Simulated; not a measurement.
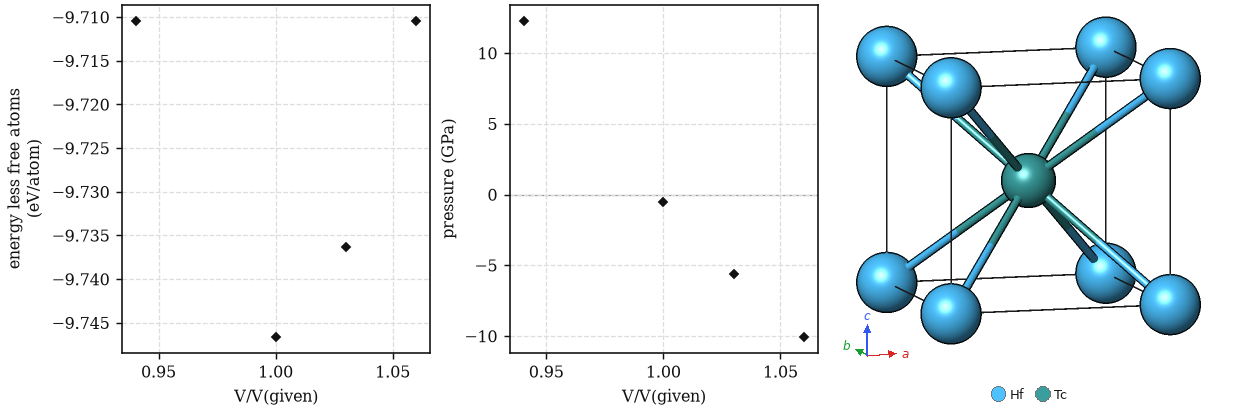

The figure shows the energy less free atoms and pressure against V/V(given) for HfTc, space group Pm-3m (No. 221). The conventional cell is drawn beside the plot.

Cell as given: a = 3.270 Å, b = 3.270 Å, c = 3.270 Å, α = 90.00°, β = 90.00°, γ = 90.00°; 2 atoms.

Computed with an electronic-structure code: periodic Kohn-Sham DFT of a crystal at fixed atoms, scaled to the stated factor times the given cell; pressure positive in compression, energy less spherical unpolarised free atoms. Level: PBE.

method all-electron LAPW; relativity scalar; k mesh 13×13×13; occupations Fermi–Dirac; smearing width 0.05 eV; basis error target 0.5 (meV/atom); nucleus Gaussian.

V(given) is 17.48 Å³/atom.

The point at V/V(given) 0.970 is left out of the plot. What does the calculation give there?

| V/V(given) | energy less free atoms (eV/atom) | pressure (GPa) |
| --- | --- | --- |
| 0.970 | −9.7387 | 5.5 |

Limits of the calculation: no spin-orbit coupling on heavy atoms.

Cost: 5 timed runs behind this (inputs of 2 atoms) took 45 to 79 s of wall time each (median 56 s), on one thread of AMD EPYC 7R43 (Zen 3). The hosts were shared, so the times are rough. The program was a development build.
